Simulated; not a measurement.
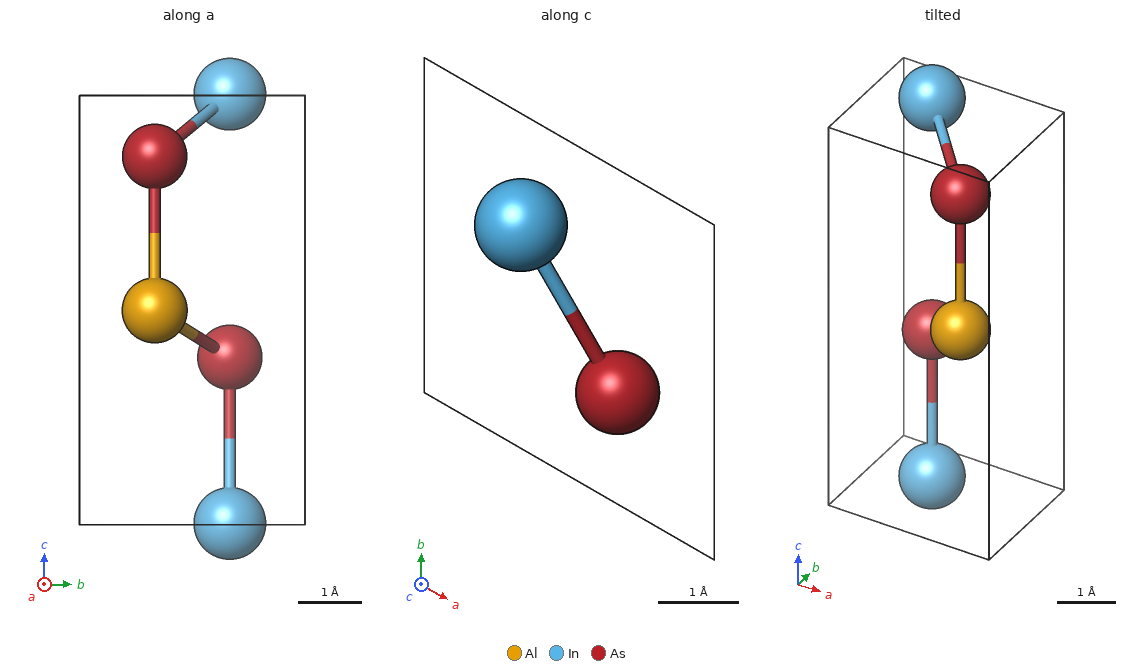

Ball-and-stick representation of a periodic structure, projected along the a axis, along the c axis and slightly off an axis. The box is the conventional unit cell; atoms on or close to its faces, edges and corners are drawn wherever they repeat.

Describe the arrangement of the atoms.

The stoichiometry is AlInAs$_{2}$. Symmetry: P3m1 (No. 156), primitive hexagonal lattice. Content of the cell: 1 Al, 1 In, 2 As (Z = 1). Al is linked to four As in a tetrahedral arrangement at about 2.5 Å. Each In atom has four As in a tetrahedral arrangement at about 2.6 to 2.7 Å around it. As takes two kinds of site: 1c with three In and one Al in a tetrahedral arrangement (about 2.6 Å to In, 2.5 Å to Al); 1b with three Al and one In in a tetrahedral arrangement (about 2.5 Å to Al, 2.7 Å to In). The bonds build a three-dimensional framework.

The model was built from a structure listed in the Materials Project, with elements exchanged, so it need not be a known form of the compound. Earlier steps of the study may have refined or changed the cell and positions. It was set up as input for a calculation with the program.

Time and hardware: the run behind this (12 atoms in its input, 3 SCF iterations) was stopped at its time limit after 2.4 min of wall time on 2 threads of Arm Neoverse V1, with a peak memory of 0.97 GiB. The host was shared with other jobs. The program was a development build.
